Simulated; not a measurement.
A series of calculations on CaPd

### Relaxation

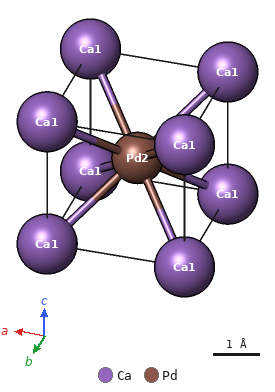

This is the input geometry for a relaxation of a crystal of CaPd (set up in Pm-3m). The picture is a ball-and-stick view of the cell of the calculation, seen from a free direction.

Case: relaxed at 40 GPa.

Theory: DFT r2SCAN, scalar-relativistic, plane waves, PAW.

Input
```yaml
crystal:
  lattice:
    - [3.1844132058, 0.0, 0.0]
    - [0.0, 3.1844132058, 0.0]
    - [0.0, 0.0, 3.1844132058]
  atoms:
    - { symbol: Ca, position: [0.0, 0.0, 0.0] }
    - { symbol: Pd, position: [0.5, 0.5, 0.5] }
basis:
  ecutwfc: 500
kpoints:
  mp_grid: { grid: [14, 14, 14] }
hamiltonian:
  xc: r2scan
scf:
  occupations: { method: gaussian, width: 0.1 }
output:
  forces: true
  stress: true
  eigenvalues: true
relax:
  adjacent_minimum: "off"
  f_tol: 0.008
  max_steps: 50
  cell: { stress_tol: 0.08, p_target: 40.0 }
```

> What does the optimiser find from here?

Over 2 accepted moves (4 points after the start) the energy rises by 133 meV per atom. With the target pressure of 40 GPa, the enthalpy E + pV changes by −13.7 meV per atom. All forces vanish by symmetry, so only the cell relaxes. Pressure: 32.75 GPa at the start and 39.98 GPa at the end. The line search rejected the trial step at point 1 of the run, counted from 0. At 1 point the geometry stayed and the basis and grid were re-selected for the new cell (energy shift of 0.5 meV per atom at most each time). No atom moves by more than 0.005 Å relative to the cell. The drawn cell changes as follows: a = b = c 3.184 → 3.145 Å (−1.2 %); the volume changes by −3.6 %. Among the contacts that change: Ca1–Ca1 3.184 → 3.145 Å, Ca1–Pd2 2.758 → 2.724 Å. The space group stays Pm-3m (No. 221).

The end point in the same view:

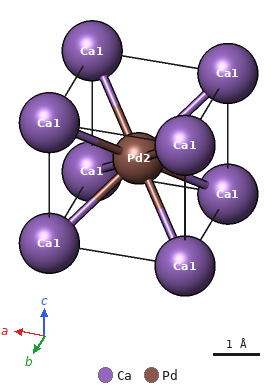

### Relaxation

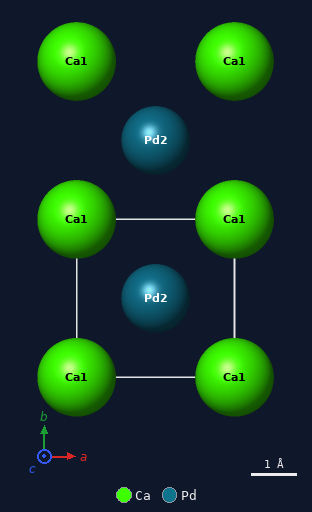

This is the input geometry for a relaxation of a crystal of CaPd (set up in Pm-3m). A spheres-only model of the cell of the calculation, repeated 1 × 2 × 1 with one cell outlined, seen along the c axis.

Case: relaxed at -2 GPa.

All numbers below come from an electronic-structure code, DFT r2SCAN, scalar-relativistic, plane waves, PAW.

The input:
```yaml
crystal:
  lattice:
    - [3.5264676917, 0.0, 0.0]
    - [0.0, 3.5264676917, 0.0]
    - [0.0, 0.0, 3.5264676917]
  atoms:
    - { symbol: Ca, position: [0.0, 0.0, 0.0] }
    - { symbol: Pd, position: [0.5, 0.5, 0.5] }
basis:
  ecutwfc: 500
kpoints:
  mp_grid: { grid: [12, 12, 12] }
hamiltonian:
  xc: r2scan
scf:
  occupations: { method: gaussian, width: 0.1 }
output:
  forces: true
  stress: true
  eigenvalues: true
relax:
  adjacent_minimum: "off"
  f_tol: 0.008
  max_steps: 50
  cell: { stress_tol: 0.08, p_target: -2.0 }
```

Predict the outcome.

Answer. The atoms keep their places relative to the cell (all moves are under 0.005 Å). The volume changes by +1.6 %, with a = b = c 3.526 → 3.545 Å (+0.5 %). Among the contacts that change: Ca1–Pd2 3.054 → 3.070 Å. The space group stays Pm-3m (No. 221). The energy rises by 6.9 meV per cell of the calculation in 2 accepted moves (3 points after the start). With the target pressure of -2 GPa, the enthalpy E + pV changes by −1.9 meV per cell of the calculation. All forces vanish by symmetry, so only the cell relaxes. The pressure goes from −1.12 to −2.00 GPa. At 1 point the geometry stayed and the basis and grid were re-selected for the new cell (energy shift of 0.5 meV per cell of the calculation at most each time).

### A change

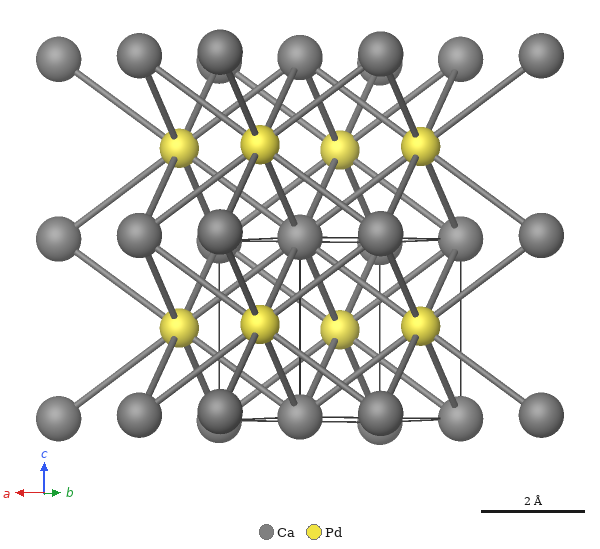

The starting point is solid CaPd (set up in Pm-3m). Style: ball-and-stick. Shown: the cell of the calculation, repeated 2 × 2 × 2 with one cell outlined, from a free direction.

Computed with DFT r2SCAN, scalar-relativistic, plane waves, PAW. Settings: plane-wave cutoff 500 eV; k-point mesh 12 × 12 × 12; occupations gaussian; smearing width 0.1 eV; no spin polarisation.

Change: The crystal is put under a hydrostatic pressure of 10 GPa. Cell and atoms are relaxed at that pressure.

Q: Predict the response.

A: The energy rises by 70.2 meV per atom. The pressure goes from 0.0 to 10.0 GPa. The volume changes by −11.6 %, with a = b = c 3.504 → 3.362 Å (−4.0 %). The atoms keep their places relative to the cell (all moves are under 0.005 Å). Among the bonded contacts that change: Ca–Pd 3.034 → 2.912 Å. The space group stays Pm-3m (No. 221).

Drawn alike, the variant:

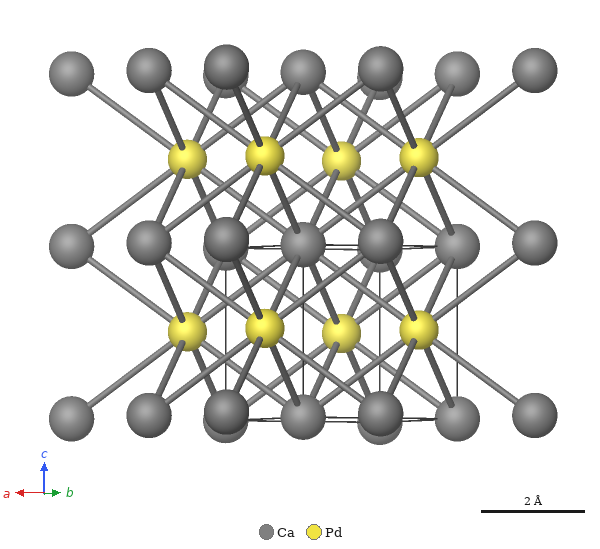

Cost: 4 of the runs behind this (inputs of 2 atoms) took 30 to 47 s of wall time each, on one thread (processor not recorded). For example: r2SCAN cell relaxation, 30 s. The program was a development build.
